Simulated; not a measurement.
Start from this file.

```cif
data_structure
_symmetry_space_group_name_H-M 'P 1'
_symmetry_Int_Tables_number 1
_cell_length_a 3.5850
_cell_length_b 3.5850
_cell_length_c 5.0700
_cell_angle_alpha 90.000
_cell_angle_beta 90.000
_cell_angle_gamma 90.000
_cell_volume 65.16
loop_
_atom_site_label
_atom_site_type_symbol
_atom_site_fract_x
_atom_site_fract_y
_atom_site_fract_z
_atom_site_occupancy
Zr1 Zr 0.00000 0.00000 0.00000 1
O1 O 0.00000 0.50000 0.31164 1
O2 O 0.50000 0.00000 0.31164 1
Zr2 Zr 0.50000 0.50000 0.50000 1
O3 O 0.50000 0.00000 0.81164 1
O4 O 0.00000 0.50000 0.81164 1
```

Question: Work out the structure from the coordinates.

Answer: The compound is ZrO2. The lattice is body-centred tetragonal and the space group I4mm (No. 107). Cell content: 2 Zr, 4 O, that is 2 formula units. The coordination shell of Zr holds eight O in a distorted cubic arrangement at 2.03 to 2.39 Å. About every O there are four Zr in a distorted tetrahedral arrangement at 2.03 to 2.39 Å. Some metal-metal contacts may not be counted. The bonds build a three-dimensional framework.

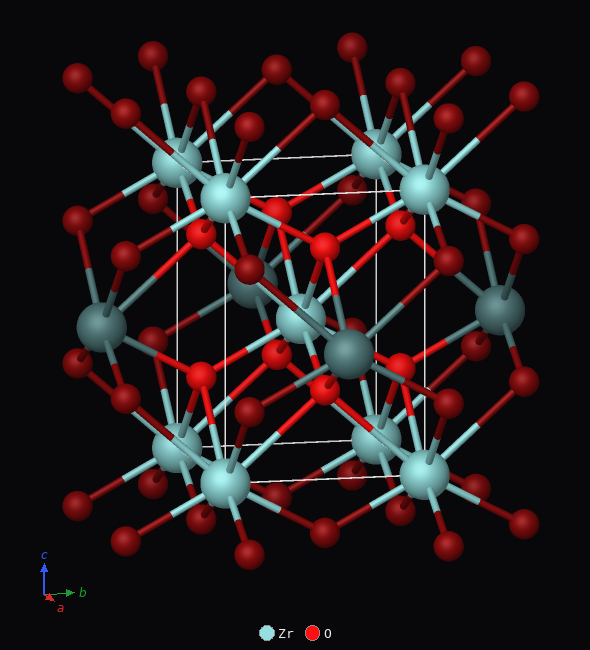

This ball-and-stick model is shown slightly off an axis. The parallelepiped is the conventional unit cell. Atoms just outside the outline that bond to atoms inside are added, in fainter colours.

The model was built from a structure as deposited in the Crystallography Open Database. The cell was then strained or its atoms displaced on purpose. The program was used for an electronic-structure calculation on it.

At this level of theory the cell isn't at rest (compressed, at 14 GPa and forces up to 2.7 eV/Å), so its distances can differ from those at equilibrium, the more so the softer the solid.

Time and hardware: the r2SCAN single point behind this (3 atoms in its input) took 13 s of wall time on one thread (processor not recorded). The program was a development build.
